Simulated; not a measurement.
# Two runs on AlNi$_{3}$

System: AlNi$_{3}$ (Pm-3m, 4 atoms in the cell).
Method of run 1: DFT PBEsol, scalar-relativistic, plane waves, PAW, spin-polarised.

The structure derives from a Materials Project entry. Text and figures count atoms from 1; the logs count them from 0 in places.

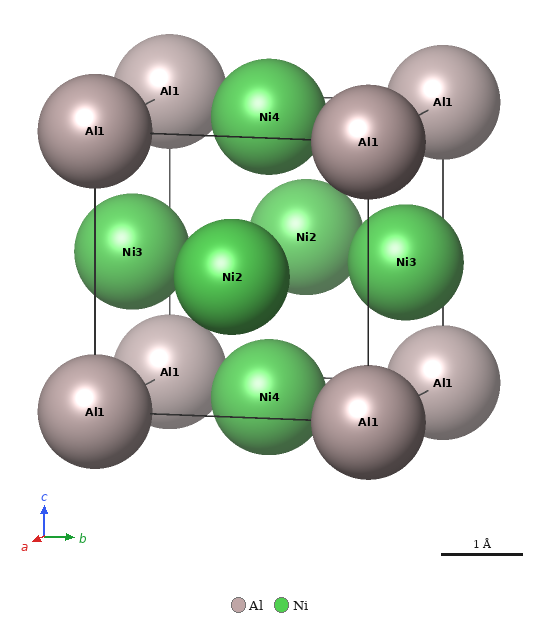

The structure (spheres-only view of the cell of the calculation, seen slightly off an axis; atoms are numbered from 1 in the order of the input). An atom can appear more than once, as a periodic image.

### The input, run 1
```yaml
crystal:
  lattice:
    - [3.5230547267, 0.0, 0.0]
    - [0.0, 3.5230547267, 0.0]
    - [0.0, 0.0, 3.5230547267]
  atoms:
    - { symbol: Al, position: [0.0, 0.0, 0.0] }
    - { symbol: Ni, position: [0.0, 0.5, 0.5], spin: 0.28 }
    - { symbol: Ni, position: [0.5, 0.0, 0.5], spin: 0.28 }
    - { symbol: Ni, position: [0.5, 0.5, 0.0], spin: 0.28 }
basis:
  ecutwfc: 420
kpoints:
  mp_grid: { grid: [12, 12, 12] }
hamiltonian:
  xc: pbesol
scf:
  occupations: { method: gaussian, width: 0.1 }
output:
  forces: true
  stress: true
  eigenvalues: true
  populations: true
magnetization:
  spin_polarized: true
```

Command:
```bash
dft run input.yaml --threads 1 --pin off --max-ram 2560MiB --backend cpu --events-out ev --progress --plain --runs-dir out
```

Hardware: 1 thread of Arm Neoverse V1, 24 GiB of memory available, shared host.

### Output, shortened to warnings, some set-up lines, iterations and results (run 1)
```
Basis set: ecut = 420 eV, 847 PW (Γ), exchange–correlation on 48×48×48 points (8 copies of the dense FFT grid, shifted against one another)
Symmetry: 48 space group operations
k-points: 84 of 1728
Initial density: superposition of atomic densities (chi_scale 0.1, normalization cell)
[...]
SCF iter   1: F=—  HF=-17938.755926 eV  |F-HF|=—  |Δ(HF+E_count)|=         —  Δρ=5.92e-2 (↑5.92e-2 ↓5.15e-2)  dr2=2.89e0  dr2_m=2.72e-2  M=0.530 μB ∫|m|=0.639 μB  β_m=0.30  …
SCF iter   2: F=—  HF=-17937.828792 eV  |F-HF|=—  |Δ(HF+E_count)|=   9.27e-1  Δρ=2.50e-2 (↑2.50e-2 ↓1.89e-2)  dr2=3.64e-1  dr2_m=5.29e-2  M=0.835 μB ∫|m|=0.953 μB  β_m=0.28  …
SCF iter   3: F=—  HF=-17938.869586 eV  |F-HF|=—  |Δ(HF+E_count)|=    1.04e0  Δρ=2.19e-2 (↑2.19e-2 ↓1.48e-2)  dr2=3.56e-1  dr2_m=3.55e-2  M=0.839 μB ∫|m|=0.968 μB  β_m=0.55  …
SCF iter   4: F=—  HF=-17940.866918 eV  |F-HF|=—  |Δ(HF+E_count)|=    2.00e0  Δρ=2.20e-2 (↑2.06e-2 ↓2.20e-2)  dr2=6.94e-1  dr2_m=1.00e-3  M=0.741 μB ∫|m|=0.891 μB  β_m=0.82  …
SCF iter   5: F=—  HF=-17941.233584 eV  |F-HF|=—  |Δ(HF+E_count)|=   3.67e-1  Δρ=1.15e-2 (↑1.15e-2 ↓4.08e-3)  dr2=1.26e-1  dr2_m=9.19e-3  M=0.668 μB ∫|m|=0.810 μB  β_m=0.80  …
SCF iter   6: F=—  HF=-17941.247684 eV  |F-HF|=—  |Δ(HF+E_count)|=   1.41e-2  Δρ=1.02e-2 (↑2.26e-3 ↓1.02e-2)  dr2=2.09e-2  dr2_m=1.26e-2  M=0.644 μB ∫|m|=0.785 μB  β_m=0.90  …
SCF iter   7: F=—  HF=-17941.252505 eV  |F-HF|=—  |Δ(HF+E_count)|=   4.82e-3  Δρ=3.06e-3 (↑3.06e-3 ↓2.65e-3)  dr2=8.32e-3  dr2_m=2.93e-5  M=0.692 μB ∫|m|=0.854 μB  β_m=0.95  …
SCF iter   8: F=—  HF=-17941.252843 eV  |F-HF|=—  |Δ(HF+E_count)|=   3.38e-4  Δρ=1.66e-3 (↑1.66e-3 ↓2.50e-4)  dr2=7.76e-4  dr2_m=3.04e-4  M=0.696 μB ∫|m|=0.863 μB  β_m=0.98  …
SCF iter   9: F=—  HF=-17941.252875 eV  |F-HF|=—  |Δ(HF+E_count)|=   3.23e-5  Δρ=3.61e-4 (↑3.61e-4 ↓1.95e-4)  dr2=1.04e-5  dr2_m=3.06e-5  M=0.692 μB ∫|m|=0.857 μB  β_m=0.99  …
SCF iter  10: F=—  HF=-17941.252874 eV  |F-HF|=—  |Δ(HF+E_count)|=   1.31e-6  Δρ=3.66e-5 (↑8.90e-6 ↓3.66e-5)  dr2=6.12e-7  dr2_m=8.00e-8  M=0.691 μB ∫|m|=0.855 μB  β_m=0.99  …
SCF iter  11: F=—  HF=-17941.252874 eV  |F-HF|=—  |Δ(HF+E_count)|=   5.03e-8  Δρ=2.05e-6 (↑2.05e-6 ↓1.17e-6)  dr2=1.48e-9  dr2_m=6.76e-10  M=0.691 μB ∫|m|=0.855 μB  β_m=0.97  …
SCF iter  12: F=-17941.252874 eV  HF=-17941.252874 eV  |F-HF|=2.55e-11  |Δ(HF+E_count)|=  4.37e-11  Δρ=4.39e-7 (↑3.28e-7 ↓4.39e-7)  dr2=1.12e-10  dr2_m=2.77e-11  M=0.691 μB …
SCF 1 converged in 12 iterations: F = -17941.252874 eV  dr2 = 1.12e-10
SCF converged after 12 iterations
Magnetization: 0.6909 μB (28.8455 up, 28.1545 down)
Absolute magnetization: 0.8552 μB (∫|ρ↑−ρ↓|, with the PAW one-centre terms)
Spin contamination: 0.0080 ħ² per cell (⟨S²⟩ above its minimum at these occupations)
Per-site moments (μB) at R_I (Å): [(-0.015345409629013358, 1.0276100536931165), (0.2545989869638214, 1.0276100536931165), (0.25459898696382116, 1.0276100536931165), (0.25459898696382105, 1.0276100536931165)]
Free energy (F): -17941.252874 eV
Harris-Foulkes:  -17941.252874 eV  (|F-HF|=2.55e-11)
Internal energy: -17941.236115 eV  (E = F + TS)
E sigma→0 (E₀):  -17941.244494 eV
Entropy (-TS):   -0.016759 eV (-4.190 meV/atom)
Fermi energy:    16.308246 eV
--- Per-component energies (eV) ---
  E_band       = -905.502807
  E_kinetic    = 879.934311
  E_local      = -11865.354717  (includes V_loc(G=0)·N_el)
  E_nonlocal   = 1919.673024
  E_hartree    = 5049.338868
  E_xc         = -296.239029
  E_vxc        = -361.595815  (∫ρ·V_xc dr)
  E_paw        = -5241.021660  (= ΣΔE_a)
  E_vpaw       = -1576.839001  (= ΣTr[D̂ρ^β])
  E_aug_tail   = 0.001624  (compensation charges beyond the density's cutoff)
  E_ewald      = -8388.179542
  E_core_change = 0.611006  (= ΣΔE_core)
  E_smearing   = -0.016759  (= −TS)
  E_closure    = -0.000000  (closes the sum)
  Σ components = -17941.252874   (vs F -17941.252874, Δ=0.00e0)
--- Forces (eV/Å), atoms counted from 1 ---
  atom   1  Al    -0.00000000     0.00000000     0.00000000
  atom   2  Ni     0.00000000    -0.00000000     0.00000000
  atom   3  Ni     0.00000000    -0.00000000     0.00000000
  atom   4  Ni     0.00000000    -0.00000000     0.00000000
  max |Σ_I F_I| component: 3.31e-28 eV/Å
--- Stress (GPa, compression-positive) ---
       -0.678648       0.000000       0.000000
        0.000000      -0.678648       0.000000
        0.000000       0.000000      -0.678648
  P = ⅓ Tr σ = -0.6786 GPa (-6.786 kbar)
--- Löwdin populations: 4 sites ---
  site symbol       q [e]    m [muB]
     0     Al      3.5417    -0.0400
     1     Ni     17.6269     0.2519
     2     Ni     17.6269     0.2519
     3     Ni     17.6269     0.2519
  spilling = 0.010134 (of n_electrons = 57.000000)
```

The input of run 2 differs as follows (lines with − go, lines with + come):
```diff
-    - [3.5230547267, 0.0, 0.0]
-    - [0.0, 3.5230547267, 0.0]
-    - [0.0, 0.0, 3.5230547267]
+    - [3.4101838655, 0.0, 0.0]
+    - [0.0, 3.4101838655, 0.0]
+    - [0.0, 0.0, 3.4101838655]
```

How does run 2 compare with run 1?

With the same functional and potentials, run 2 lies 66.7 meV per atom higher. The net moment of the cell goes from 0.69 to 0.57 μB. The pressure goes from −0.68 to 23.79 GPa. The volume per atom goes from 10.93 to 9.91 Å³. The SCF takes 14 iterations against 12. The plane waves at Γ go from 847 to 751.

### Output, shortened to warnings, some set-up lines, iterations and results (run 2)
```
Basis set: ecut = 420 eV, 751 PW (Γ), exchange–correlation on 48×48×48 points (8 copies of the dense FFT grid, shifted against one another)
Symmetry: 48 space group operations
k-points: 84 of 1728
Initial density: superposition of atomic densities (chi_scale 0.1, normalization cell)
[...]
SCF iter   1: F=—  HF=-17938.479692 eV  |F-HF|=—  |Δ(HF+E_count)|=         —  Δρ=8.60e-2 (↑8.60e-2 ↓5.94e-2)  dr2=4.58e0  dr2_m=1.05e-1  M=0.351 μB ∫|m|=0.431 μB  β_m=0.30  …
SCF iter   2: F=—  HF=-17936.919933 eV  |F-HF|=—  |Δ(HF+E_count)|=    1.56e0  Δρ=2.20e-2 (↑1.79e-2 ↓2.20e-2)  dr2=2.83e-1  dr2_m=6.16e-3  M=0.585 μB ∫|m|=0.667 μB  β_m=0.29  …
SCF iter   3: F=—  HF=-17938.217813 eV  |F-HF|=—  |Δ(HF+E_count)|=    1.30e0  Δρ=1.84e-2 (↑1.84e-2 ↓1.71e-2)  dr2=3.18e-1  dr2_m=8.21e-3  M=0.634 μB ∫|m|=0.728 μB  β_m=0.65  …
SCF iter   4: F=—  HF=-17940.706218 eV  |F-HF|=—  |Δ(HF+E_count)|=    2.49e0  Δρ=2.76e-2 (↑2.65e-2 ↓2.76e-2)  dr2=9.23e-1  dr2_m=8.43e-4  M=0.611 μB ∫|m|=0.729 μB  β_m=0.37  …
SCF iter   5: F=—  HF=-17940.014128 eV  |F-HF|=—  |Δ(HF+E_count)|=   6.92e-1  Δρ=1.14e-2 (↑1.14e-2 ↓9.73e-3)  dr2=1.25e-1  dr2_m=1.13e-2  M=0.640 μB ∫|m|=0.734 μB  β_m=0.58  …
[... 5 lines ...]
SCF iter  11: F=—  HF=-17940.986246 eV  |F-HF|=—  |Δ(HF+E_count)|=   6.31e-6  Δρ=3.25e-5 (↑3.25e-5 ↓2.29e-5)  dr2=3.42e-8  dr2_m=2.77e-7  M=0.568 μB ∫|m|=0.692 μB  β_m=0.99  …
SCF iter  12: F=—  HF=-17940.986246 eV  |F-HF|=—  |Δ(HF+E_count)|=   6.92e-9  Δρ=3.07e-5 (↑2.03e-5 ↓3.07e-5)  dr2=6.68e-7  dr2_m=1.15e-8  M=0.569 μB ∫|m|=0.692 μB  β_m=0.99  …
SCF iter  13: F=—  HF=-17940.986246 eV  |F-HF|=—  |Δ(HF+E_count)|=   1.30e-8  Δρ=1.86e-6 (↑1.51e-6 ↓1.86e-6)  dr2=3.50e-9  dr2_m=4.01e-11  M=0.569 μB ∫|m|=0.692 μB  β_m=0.98  …
SCF iter  14: F=-17940.986246 eV  HF=-17940.986246 eV  |F-HF|=1.73e-9  |Δ(HF+E_count)|=   7.07e-9  Δρ=2.02e-6 (↑1.02e-6 ↓2.02e-6)  dr2=2.26e-9  dr2_m=1.01e-10  M=0.569 μB …
SCF 1 converged in 14 iterations: F = -17940.986246 eV  dr2 = 2.26e-9
SCF converged after 14 iterations
Magnetization: 0.5686 μB (28.7843 up, 28.2157 down)
Absolute magnetization: 0.6928 μB (∫|ρ↑−ρ↓|, with the PAW one-centre terms)
Spin contamination: 0.0059 ħ² per cell (⟨S²⟩ above its minimum at these occupations)
Per-site moments (μB) at R_I (Å): [(-0.011747991921325371, 0.9946877062600514), (0.20815459252276308, 0.9946877062600514), (0.20815459252276317, 0.9946877062600514), (0.208154592522763, 0.9946877062600514)]
Free energy (F): -17940.986246 eV
Harris-Foulkes:  -17940.986246 eV  (|F-HF|=1.73e-9)
Internal energy: -17940.968223 eV  (E = F + TS)
E sigma→0 (E₀):  -17940.977234 eV
Entropy (-TS):   -0.018024 eV (-4.506 meV/atom)
Fermi energy:    18.390304 eV
--- Per-component energies (eV) ---
  E_band       = -800.516832
  E_kinetic    = 888.927905
  E_local      = -11418.743056  (includes V_loc(G=0)·N_el)
  E_nonlocal   = 1917.954147
  E_hartree    = 4875.563422
  E_xc         = -300.406391
  E_vxc        = -367.061645  (∫ρ·V_xc dr)
  E_paw        = -5239.064173  (= ΣΔE_a)
  E_vpaw       = -1572.729540  (= ΣTr[D̂ρ^β])
  E_aug_tail   = 0.001891  (compensation charges beyond the density's cutoff)
  E_ewald      = -8665.812973
  E_core_change = 0.611006  (= ΣΔE_core)
  E_smearing   = -0.018024  (= −TS)
  E_closure    = 0.000000  (closes the sum)
  Σ components = -17940.986246   (vs F -17940.986246, Δ=0.00e0)
--- Forces (eV/Å), atoms counted from 1 ---
  atom   1  Al    -0.00000000    -0.00000000    -0.00000000
  atom   2  Ni     0.00000000     0.00000000     0.00000000
  atom   3  Ni     0.00000000    -0.00000000     0.00000000
  atom   4  Ni     0.00000000    -0.00000000     0.00000000
  max |Σ_I F_I| component: 2.51e-28 eV/Å
--- Stress (GPa, compression-positive) ---
       23.786868       0.000000       0.000000
        0.000000      23.786868       0.000000
        0.000000       0.000000      23.786868
  P = ⅓ Tr σ = 23.7869 GPa (237.869 kbar)
--- Löwdin populations: 4 sites ---
  site symbol       q [e]    m [muB]
     0     Al      3.5146    -0.0308
     1     Ni     17.6374     0.2061
     2     Ni     17.6374     0.2061
     3     Ni     17.6374     0.2061
  spilling = 0.010057 (of n_electrons = 57.000000)
```

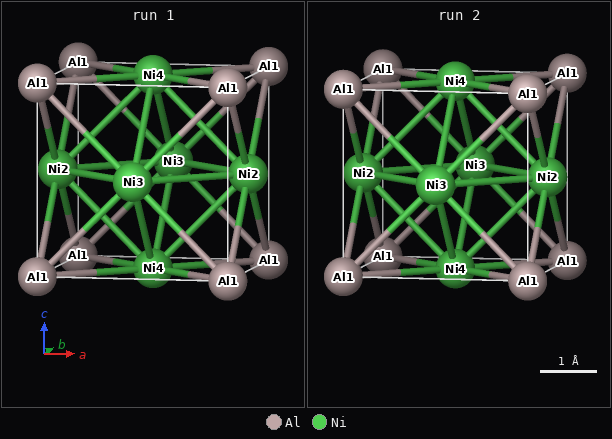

The two input geometries at one scale (ball-and-stick view of the cell of the calculation, seen slightly off an axis). The atoms keep their places relative to the cell (all moves are under 0.005 Å). The volume changes by −9.3 %, with a = b = c 3.523 → 3.410 Å (−3.2 %). Among the contacts that change: Al1–Ni2 2.491 → 2.411 Å, Ni2–Ni3 2.491 → 2.411 Å.

### The two runs side by side

```tsv
quantity	run 1	run 2
outcome	converged	converged
free energy per atom (eV)	−4485.3132	−4485.2466
energy per atom, smearing taken to zero (eV)	−4485.3111	−4485.2443
gap on the mesh (eV)	0.00	0.00
net moment of the cell (μB)	0.69	0.57
absolute moment of the cell (μB)	0.86	0.69
pressure (GPa)	−0.68	23.79
volume per atom (Å³)	10.93	9.91
largest force (eV/Å)	0.000	0.000
SCF iterations	12	14
irreducible k-points	84	84
plane waves at Γ	847	751
wall time (shared host)	23 s	24 s
```

For run 2: The cell is under a pressure of 24 GPa at this level, so it is not at its volume of zero pressure.
